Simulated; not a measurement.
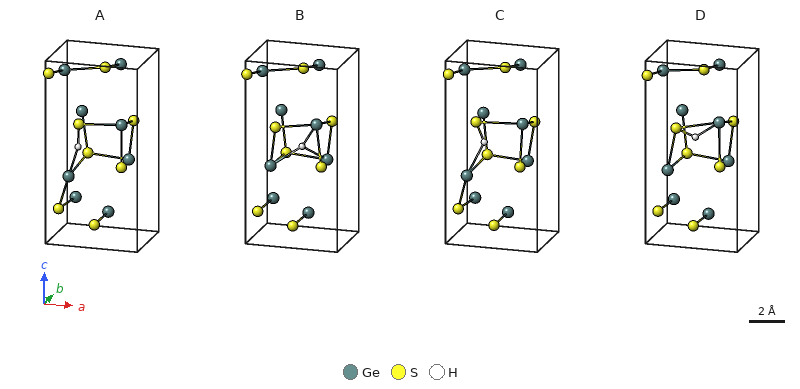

4 geometries from one relaxation of a defect cell of composition Ge8HS8 (cell charge +1), in shuffled order. Style: ball-and-stick. Shown: the cell of the calculation (origin shifted), slightly off an axis.

Case: H interstitial, charge +1, atoms relaxed.

Computed with DFT PBE, scalar-relativistic, plane waves, PAW. Set-up: plane-wave cutoff 420 eV; k-point mesh 3 × 3 × 2; occupations gaussian; smearing width 0.02 eV; mesh shifted by (0, 0, 0.5); no spin polarisation; atoms relaxed in a fixed cell; force threshold 0.02 eV/Å; at most 60 steps.

**Order the frames from highest to lowest energy.**

B, D, C, A. They are steps 0, 4, 8, 14, at +1.972 eV per cell of the calculation, +0.861 eV per cell of the calculation, +0.225 eV per cell of the calculation relative to the last. The atom that moves furthest is the H atom (1.65 Å roughly along [−1 −1 0]). Largest moves by element: H 1.65 Å, Ge 0.85 Å, S 0.34 Å. The lattice vectors keep their values. Near-neighbour distances that change, for instance: Ge–H 2.306 → 3.951 Å, Ge–S 2.463 → 3.574 Å, Ge–S 3.424 → 2.503 Å, H–S 2.159 → 1.371 Å. New near contacts form, among them: Ge–S (3.42 → 2.50 Å), H–S (2.16 → 1.37 Å). Near contacts open, among them: Ge–S (2.46 → 3.57 Å). Bond angles that change, for instance: Ge–S–Ge 96.4° → 86.7°, Ge–S–Ge 96.4° → 104.1°, Ge–S–Ge 106.2° → 113.4°. After 14 geometry steps the energy has fallen by 1.972 eV per cell of the calculation. Largest force component: 0.48 eV/Å at the start, 0.019 eV/Å at the end. Cost: 2.7 min on 4 threads of Arm Neoverse V1, with other jobs on the host, peak memory 0.92 GiB.

Limits of the set-up: the periodic images lie only 5.8 Å apart, so the values are limited by the cell's size; the cell is charged, on a uniform background, and energies carry no finite-size correction.
